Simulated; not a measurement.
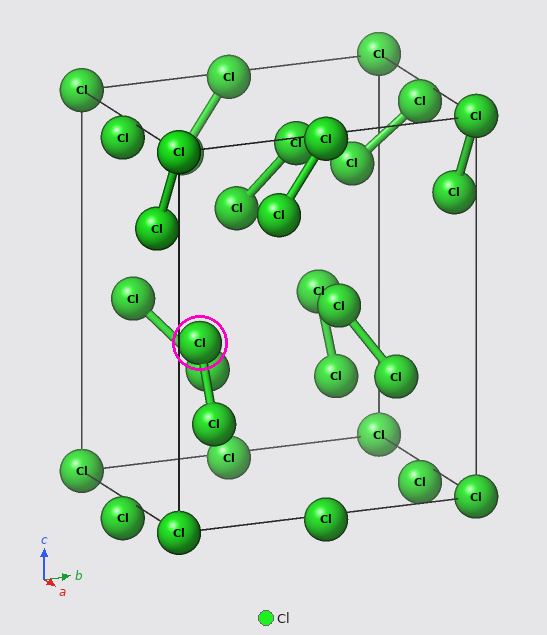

Ball-and-stick representation of a periodic structure, projected slightly off an axis. One unit cell is framed, with atoms on its boundary repeated.

Cell parameters: a = 7.881 Å, b = 7.881 Å, c = 8.475 Å, α = 90.00°, β = 90.00°, γ = 108.65°.

Bonds shown: Cl–Cl up to 2.37 Å (cut-off distances).

The composition is Cl.

Q: How do the bonded atoms link up through the crystal?

A: The bonds build separate Cl2 groups.

Q: Give the element and the coordination of the marked atom.

A: It is a chlorine atom, bonded to one Cl at about 1.8 Å.

The structure was taken from a measured structure from the Crystallography Open Database. The cell was then strained or its atoms displaced on purpose. It was run through an electronic-structure code as a DFT input.

At this level of theory the cell isn't at rest (force components up to 4.8 eV/Å), so its distances can differ from those at equilibrium, the more so the softer the solid.
